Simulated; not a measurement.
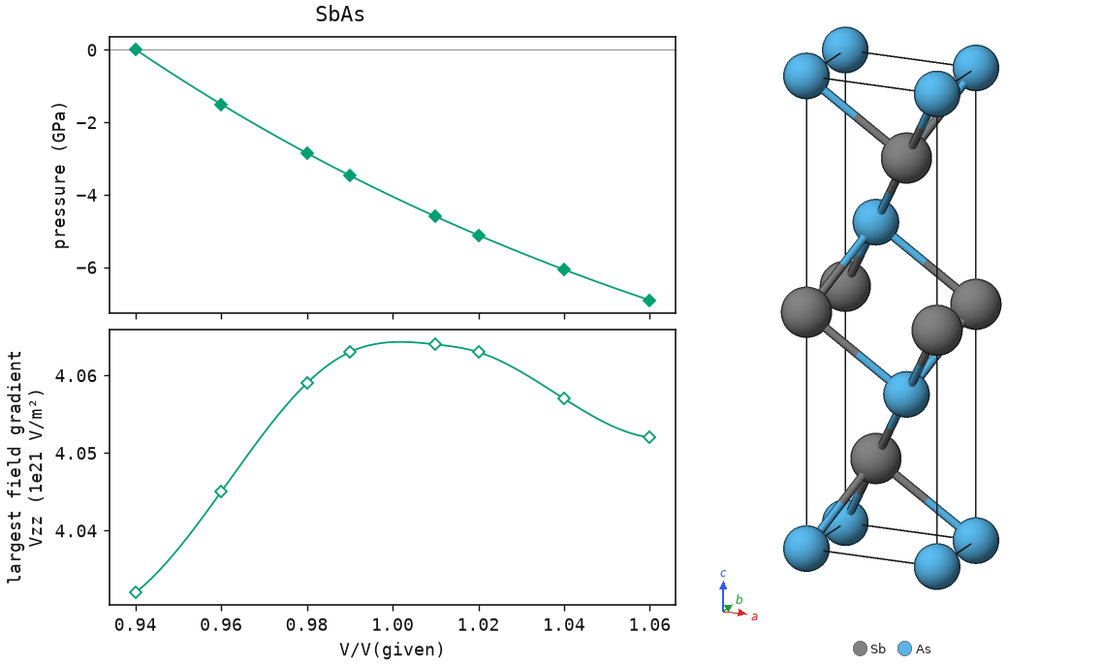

Plotted: pressure and largest field gradient Vzz against V/V(given) for SbAs, space group R-3m (No. 166). The conventional cell is drawn beside the plot.

Cell as given: a = 4.295 Å, b = 4.295 Å, c = 4.295 Å, α = 55.88°, β = 55.88°, γ = 55.88°; 2 atoms.

How it was computed, with an electronic-structure code: periodic Kohn-Sham DFT of a crystal at fixed atoms, scaled to the stated factor times the given cell; pressure positive in compression. Level: PBEsol.

method all-electron PAW; relativity scalar; k mesh 11×11×11; occupations Fermi–Dirac; smearing width 0.05 eV; nucleus Gaussian.

V(given) is 25.35 Å³/atom.

How does the pressure vary with V/V(given)?

Answer. It falls from 0.013 GPa at V/V(given) 0.94 to −6.911 GPa at 1.06.

Read off the course of the largest field gradient Vzz.

Answer. It goes from 4.032 1e21 V/m² at V/V(given) 0.94 to 4.052 1e21 V/m² at 1.06, not monotonically, with a high of 4.064 1e21 V/m² at 1.01.

What does the calculation give for the volume at zero pressure from a fit of the pressures?

Answer. 23.8 Å³/atom.

Note: field gradient without spin-orbit coupling on heavy atoms; no gap: field gradients move with the k mesh; no spin-orbit coupling on heavy atoms; the atomic fractions, and in a volume scan the shape, are frozen while scaling, which makes layered, chain and framework solids too stiff.

Timing: 8 timed runs behind this (inputs of 2 atoms) took 5.1 to 8 s of wall time each (median 6.3 s), on one thread of Arm Neoverse V2 or Intel Xeon 6975P-C (Granite Rapids). Launch command: `dft run input.yaml --threads 1 --pin off --max-ram 3072MiB --backend cpu --events-out ev --progress --plain --runs-dir out`. The hosts were shared, and the program was a development build.
